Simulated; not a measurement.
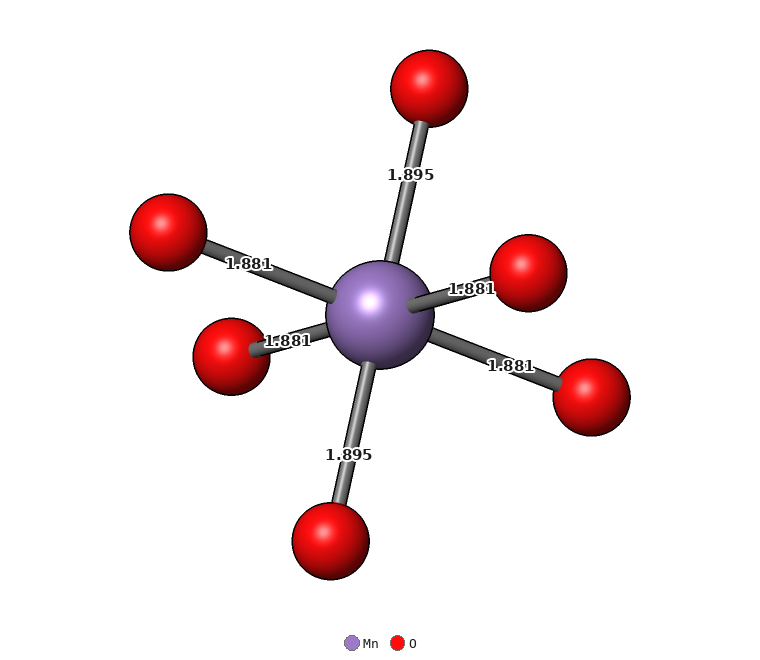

The surroundings of site Mn1 (at 0.000, 0.000, 0.000) in MnO2 in space group P4_2/mnm, with bond lengths in Å.

The cell is taken from the end point of a relaxation in a fixed cell with the program, DFT PBE+U, scalar-relativistic, plane waves, PAW.

```xyz
6
Lattice="4.3983 0.0000 0.0000 0.0000 4.3983 0.0000 0.0000 0.0000 2.8730" Properties=species:S:1:pos:R:3 pbc="T T T"
Mn    0.0000    0.0000    0.0000
Mn    2.1991    2.1991    1.4365
O     1.3403    1.3403    0.0000
O     0.8588    3.5395    1.4365
O     3.0580    3.0580    0.0000
O     3.5395    0.8588    1.4365
```

Bond valence s = exp((R0 − d)/b), R0 fitted to published crystal structures with b = 0.37 Å; R0 in Å: Mn4+–O 1.757.

Q: Calculate the bond-valence sum of Mn1 from the bonds drawn.

A: 4 × 0.715 + 2 × 0.689 = 4.24 v.u., against a formal valence of 4: overbonded (bonds short for this ion) by 0.24.

Q: And over the whole structure?

A:
| site | x, y, z | formal valence | bond-valence sum | difference |
| --- | --- | --- | --- | --- |
| Mn1 | 0.000, 0.000, 0.000 | +4 | 4.37 | 0.37 |
| O1 | 0.305, 0.305, 0.000 | −2 | 2.18 | 0.18 |

These sums include all anions within 5 Å. The global instability index (root mean square of the differences over all atoms) is 0.26 v.u.: above 0.2, which by the usual rule of thumb marks a strained structure, or a parameter that doesn't suit the bond. Cells relaxed with PBE tend to have slightly long bonds, which would lower such sums; a cell held at other lengths needn't follow.

Timing: the PBE+U relaxation behind this (6 atoms in its input) took 55 s (wall time) on 2 threads of Arm Neoverse V1, with a peak memory of 0.71 GiB. The command was `dft run input.yaml --threads 2 --pin off --max-ram 5120MiB --backend cpu --events-out ev --progress --plain --runs-dir out`. The host was shared with other jobs. The program was a development build.
